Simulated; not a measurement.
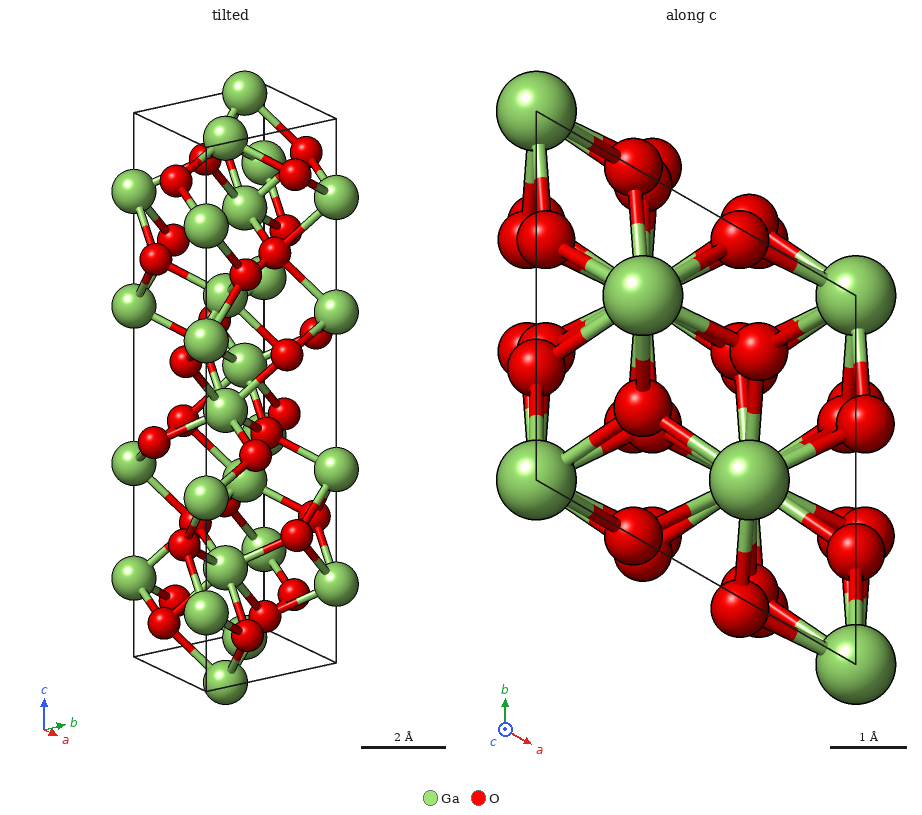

An orthographic ball-and-stick view of the structure, slightly off an axis and along the c axis. The parallelepiped is the conventional unit cell.

Ga₂O₃, space group R-3c (No. 167), a = 4.88 Å, b = 4.88 Å, c = 13.17 Å, α = 90.00°, β = 90.00°, γ = 120.00°.

Level of theory and settings: DFT, PBE, plane waves, PAW, plane waves to 420 eV, k-points about 0.26 Å⁻¹ apart, Fermi-Dirac smearing of 0.02 eV, no spin polarisation.

Q: Classify it as metallic or gapped, with the value.

A: An insulator at this level, with a gap of 3.53 eV, indirect; the smallest direct gap is 3.81 eV.

Q: What pressure does the calculation give for this cell?

A: The computed pressure is 26.1 GPa (compressed: it would expand). The stress isn't hydrostatic: its largest component is 27.2 GPa in size.

Starting structure: a structure listed in the Materials Project. The cell was then strained or its atoms displaced on purpose. It was run through an electronic-structure code as a DFT input.

At this level of theory the run's own cell isn't at rest (compressed, at 26 GPa), so its distances can differ from those at equilibrium, the more so the softer the solid.

Cost: the PBE single point behind this (10 atoms in its input) took 4.9 s of wall time on 2 threads of AMD EPYC 7R13 (Zen 3), with a peak memory of 0.57 GiB. Launch command: `dft run input.yaml --threads 2 --pin off --max-ram 29491MiB --backend cpu --events-out ev --progress --plain --runs-dir out`. The host was shared, and the program was a development build.
